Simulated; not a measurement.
# Single-point calculation, with input and output: GaSb (part 2 of 2)

The same run, continued: GaSb (slab, 16 atoms in the cell); DFT PBE+D3(BJ), scalar-relativistic, plane waves, PAW, no spin polarisation; cutoff 420 eV, 2×3×1 k-mesh, Gaussian smearing of 0.1 eV. The structure derives from an entry of the Crystallography Open Database. It belongs to a series of runs on one base structure; here: the slab at its places in the relaxed adsorbed structure.

Geometry of the input (Å; fractional positions):
```
8.6681  0.0000  0.0000
0.0000  6.1293  0.0000
0.0000  0.0000  27.9540
Ga 0.2500  0.5000  0.2862
Ga 0.7500  0.5000  0.2862
Sb 0.5000  0.2500  0.2862
Sb 0.0000  0.2500  0.2862
Ga 0.5000  0.0000  0.3637
Ga 0.0000  0.0000  0.3637
Sb 0.7500  0.7500  0.3637
Sb 0.2500  0.7500  0.3637
Ga 0.7495  0.5046  0.4452
Ga 0.2506  0.5128  0.4476
Sb 0.0010  0.2568  0.4418
Sb 0.4986  0.2581  0.4397
Ga 0.0034  -0.0583  0.5060
Ga 0.5021  -0.0275  0.5101
Sb 0.2549  0.7302  0.5315
Sb 0.7483  0.7241  0.5277
```

### Output, continued
```
  k-point 1: bands = ["-29.4593", "-29.4535", "-29.4492", "-29.4472", "-29.4359", "-29.4349", "-29.4340", "-29.4304", "-29.4298", "-29.4225", "-29.4213", "-29.4189", "-29.4108", "-29.4102", "-29.4079", "-29.4042", "-29.4039", "-29.3982", "-29.3870", "-29.3747", "-29.1390", "-29.1225", "-29.0900", "-29.0866", "-29.0821", "-29.0728", "-29.0653", "-29.0366", "-29.0281", "-29.0124", "-29.0100", "-29.0024", "-28.9942", "-28.9874", "-28.9193", "-28.8997", "-28.8933", "-28.8753", "-28.8741", "-28.8546", "-15.8173", "-15.8049", "-15.8012", "-15.7996", "-15.7896", "-15.7845", "-15.7681", "-15.7649", "-15.7629", "-15.7488", "-15.7381", "-15.7296", "-15.6947", "-15.6902", "-15.6880", "-15.6766", "-15.6756", "-15.6730", "-15.6696", "-15.6617", "-15.6603", "-15.6582", "-15.6563", "-15.6529", "-15.6501", "-15.6380", "-15.6353", "-15.6319", "-15.6230", "-15.6191", "-15.6182", "-15.6138", "-15.5943", "-15.5908", "-15.5810", "-15.5664", "-15.5613", "-15.5559", "-15.5388", "-15.5276", "-11.3321", "-10.6260", "-10.3266", "-10.1820", "-10.1230", "-10.0551", "-9.4606", "-9.3329", "-6.9136", "-6.8774", "-6.7983", "-6.6482", "-6.3844", "-6.2155", "-5.3546", "-4.1085", "-3.5213", "-3.4242", "-3.2647", "-3.1017", "-2.8082", "-2.5429", "-2.4741", "-2.4564", "-2.3493", "-1.9022", "-1.7840", "-1.6189", "-1.4913", "-1.4163", "-1.2685", "-1.0194", "-0.4452", "-0.4102", "0.0631", "0.2849", "0.5681", "1.0873", "1.2895", "1.4073", "1.4825", "1.8766", "1.9304", "2.2196", "2.2851", "2.7217", "2.8738", "3.0465", "3.3774", "3.4091", "3.5340", "3.7043", "3.7809", "4.0224", "4.1439"]
  k-point 2: bands = ["-29.4594", "-29.4534", "-29.4496", "-29.4468", "-29.4357", "-29.4349", "-29.4340", "-29.4307", "-29.4298", "-29.4228", "-29.4210", "-29.4186", "-29.4109", "-29.4103", "-29.4077", "-29.4041", "-29.4040", "-29.3982", "-29.3872", "-29.3747", "-29.1390", "-29.1225", "-29.0900", "-29.0866", "-29.0821", "-29.0728", "-29.0654", "-29.0366", "-29.0281", "-29.0124", "-29.0098", "-29.0024", "-28.9944", "-28.9874", "-28.9193", "-28.8997", "-28.8932", "-28.8753", "-28.8741", "-28.8547", "-15.8158", "-15.8033", "-15.8020", "-15.8006", "-15.7890", "-15.7869", "-15.7680", "-15.7640", "-15.7577", "-15.7553", "-15.7355", "-15.7320", "-15.6939", "-15.6923", "-15.6859", "-15.6809", "-15.6750", "-15.6732", "-15.6707", "-15.6678", "-15.6609", "-15.6596", "-15.6516", "-15.6479", "-15.6459", "-15.6399", "-15.6333", "-15.6322", "-15.6244", "-15.6200", "-15.6162", "-15.6111", "-15.5957", "-15.5875", "-15.5780", "-15.5665", "-15.5661", "-15.5539", "-15.5392", "-15.5284", "-11.2838", "-11.2447", "-10.4103", "-10.4078", "-9.6034", "-9.5438", "-9.4355", "-9.4146", "-7.1513", "-7.1186", "-6.6630", "-6.6191", "-5.4144", "-5.3771", "-4.2007", "-4.1352", "-3.9300", "-3.9061", "-3.4027", "-3.3801", "-3.2763", "-3.1846", "-3.0526", "-3.0447", "-2.3895", "-2.3459", "-2.2981", "-2.2532", "-1.6936", "-1.6405", "-1.1644", "-1.1310", "-0.3322", "-0.2719", "0.5184", "0.7176", "1.1863", "1.2880", "1.6262", "1.7726", "1.8025", "1.9113", "2.2397", "2.2840", "2.5197", "2.5549", "2.8241", "2.9165", "3.3728", "3.3934", "3.7164", "3.7404", "3.8520", "3.8723", "3.9434"]
  k-point 3: bands = ["-29.4593", "-29.4534", "-29.4492", "-29.4471", "-29.4357", "-29.4349", "-29.4340", "-29.4306", "-29.4298", "-29.4225", "-29.4212", "-29.4189", "-29.4108", "-29.4103", "-29.4077", "-29.4041", "-29.4040", "-29.3982", "-29.3872", "-29.3747", "-29.1390", "-29.1225", "-29.0900", "-29.0866", "-29.0821", "-29.0728", "-29.0654", "-29.0366", "-29.0281", "-29.0124", "-29.0098", "-29.0024", "-28.9944", "-28.9874", "-28.9193", "-28.8997", "-28.8932", "-28.8753", "-28.8741", "-28.8547", "-15.8160", "-15.8034", "-15.8023", "-15.8007", "-15.7887", "-15.7866", "-15.7678", "-15.7636", "-15.7578", "-15.7553", "-15.7353", "-15.7319", "-15.6923", "-15.6903", "-15.6832", "-15.6776", "-15.6740", "-15.6724", "-15.6701", "-15.6680", "-15.6610", "-15.6596", "-15.6555", "-15.6526", "-15.6469", "-15.6410", "-15.6343", "-15.6312", "-15.6254", "-15.6194", "-15.6177", "-15.6117", "-15.5974", "-15.5889", "-15.5780", "-15.5672", "-15.5661", "-15.5535", "-15.5390", "-15.5282", "-10.9703", "-10.9303", "-10.2984", "-10.2766", "-10.0262", "-10.0033", "-9.7242", "-9.7051", "-6.5461", "-6.5378", "-6.5127", "-6.4708", "-5.8357", "-5.7806", "-5.1450", "-5.1140", "-3.6758", "-3.6698", "-3.6105", "-3.5758", "-3.0025", "-2.9951", "-2.6491", "-2.6100", "-2.3572", "-2.3432", "-2.0327", "-2.0044", "-1.6335", "-1.5609", "-1.0556", "-1.0296", "-0.2748", "-0.2531", "0.3796", "0.6088", "1.2157", "1.2355", "1.6509", "1.6798", "2.2794", "2.3739", "2.5983", "2.6055", "3.0291", "3.0865", "3.3043", "3.3459", "3.6182", "3.6483", "3.7941", "3.8437", "3.9916", "4.0104", "4.0770"]
```

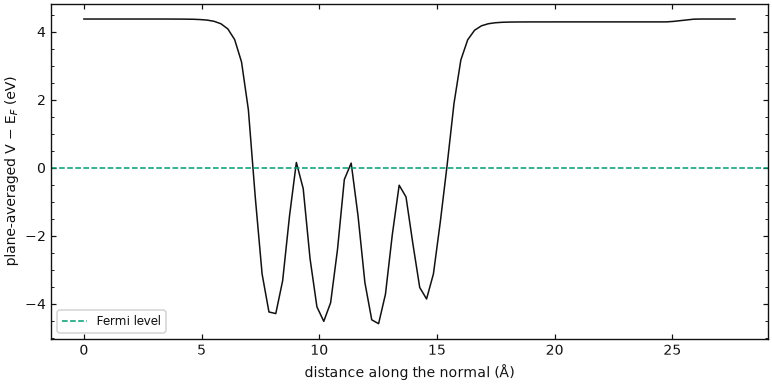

Figure 1. Plane average of the electrostatic potential energy of an electron across the cell, from the Fermi level. The vacuum level lies 4.29 eV above the Fermi level on the upper side and 4.37 eV on the lower.

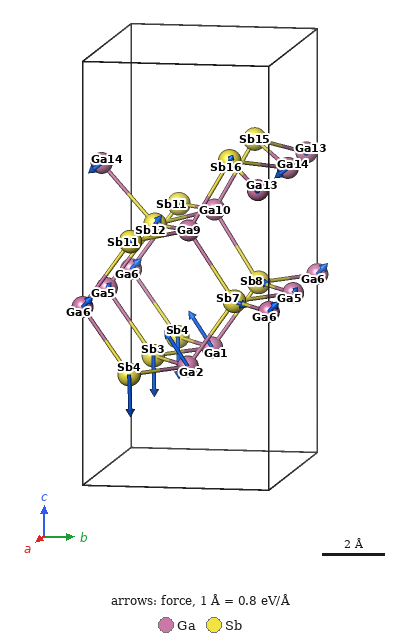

Figure 2. Forces on the atoms as blue arrows (ball-and-stick view of the cell of the calculation, with the vacuum cut short, seen slightly off an axis; atoms are numbered from 1 in the order of the input); the smallest are left out. The largest act on Ga1 (1.13 eV/Å); Sb4 (1.13 eV/Å); Ga2 (1.12 eV/Å); Sb3 (1.09 eV/Å), among others. The geometry is not a stationary point of this energy.

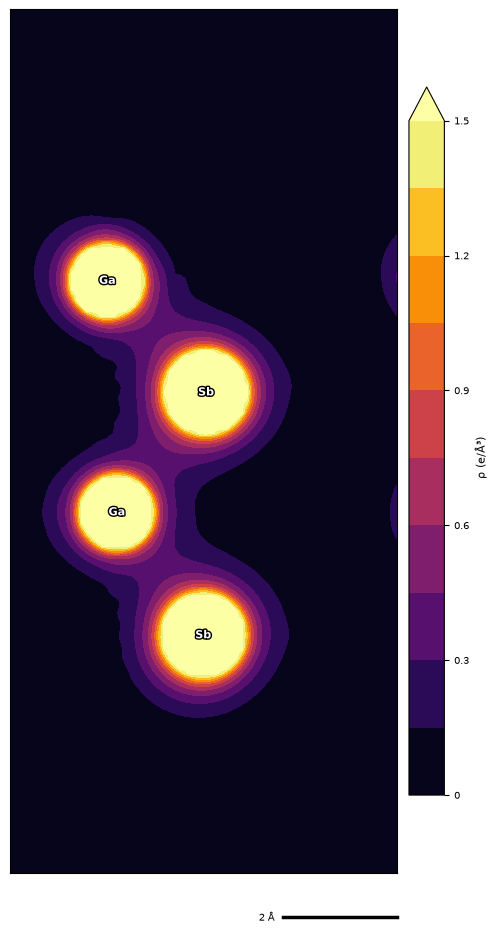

Figure 3. Valence electron density on the (100) plane of the calculation cell, a cut from vacuum to vacuum. Atoms in the plane: Sb and Ga. Ga–Sb (2.63 Å): ρ at the midpoint is about 0.42 e/Å³. Ga–Sb (2.65 Å): ρ at the midpoint is about 0.39 e/Å³. The density dies away to nearly zero in the vacuum. The plotted fields are those of the smooth pseudo-waves, so they aren't physical inside the PAW spheres.

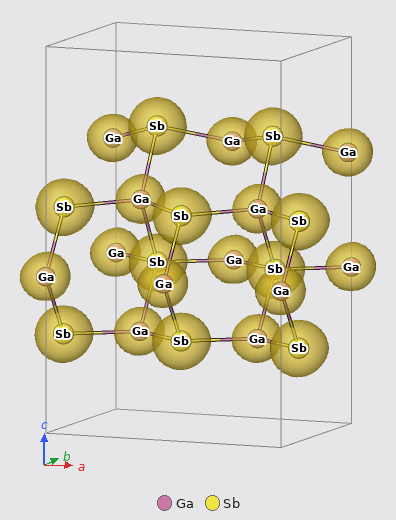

Figure 4. Isosurface of the valence charge density (pseudo) at 0.6 e/Å³ (yellow), seen slightly off an axis. Sticks mark near contacts. At this value the density breaks into separate islands; it holds about 75 % of the electrons treated as valence (semicore included). It is pinched off along the Ga–Sb (2.63 Å), Ga–Sb (2.68 Å) and Ga–Sb (2.73 Å) contacts. On the grid the lowest density along these lines, outside the cores, is 0.41 e/Å³ (Ga–Sb, 2.63 Å), 0.39 e/Å³ (Ga–Sb, 2.68 Å) and 0.34 e/Å³ (Ga–Sb, 2.73 Å).

Timing: the PBE+D3(BJ) single point behind this (16 atoms in its input) needed 17 s of wall time on 4 threads of Intel Xeon 6975P-C (Granite Rapids), with a peak memory of 3.2 GiB. The command was `dft run input.yaml --threads 4 --pin off --max-ram 10240MiB --backend cpu --events-out ev --progress --plain --runs-dir out`. The host was shared with other jobs. The program was a development build.
